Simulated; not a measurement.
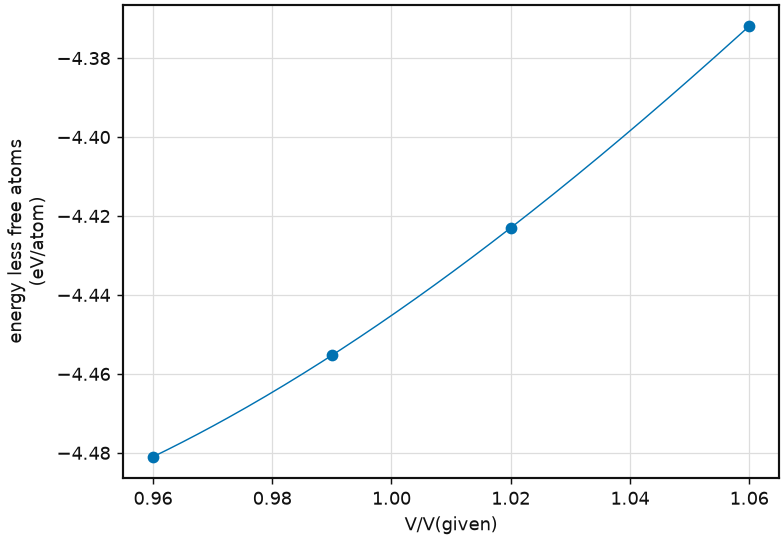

The picture above shows the energy less free atoms against V/V(given) for Cu₂Se, space group F-43m (No. 216).

Cell as given: a = 4.130 Å, b = 4.130 Å, c = 4.130 Å, α = 60.00°, β = 60.00°, γ = 60.00°; 3 atoms.

Calculation: periodic Kohn-Sham DFT of a crystal at fixed atoms, scaled to the stated factor times the given cell, energy less spherical unpolarised free atoms. Level: LDA.

- method: all-electron LAPW
- relativity: scalar
- k mesh: 12×12×12
- occupations: Fermi–Dirac
- smearing width: 0.05 eV
- basis error target: 0.5 (meV/atom)
- nucleus: Gaussian

V(given) is 16.60 Å³/atom.

Read off the course of the energy less free atoms.

It rises from −4.4810 eV/atom at V/V(given) 0.96 to −4.3719 eV/atom at 1.06.

Caveats: the volumes run don't bracket the minimum of the energy, so any equilibrium value is extrapolated.

Time and hardware: 4 timed runs behind this (inputs of 3 atoms) took 1.9 to 2.4 min of wall time each, on one thread of Arm Neoverse V1. The hosts were shared, so the times are rough. The program was a development build.
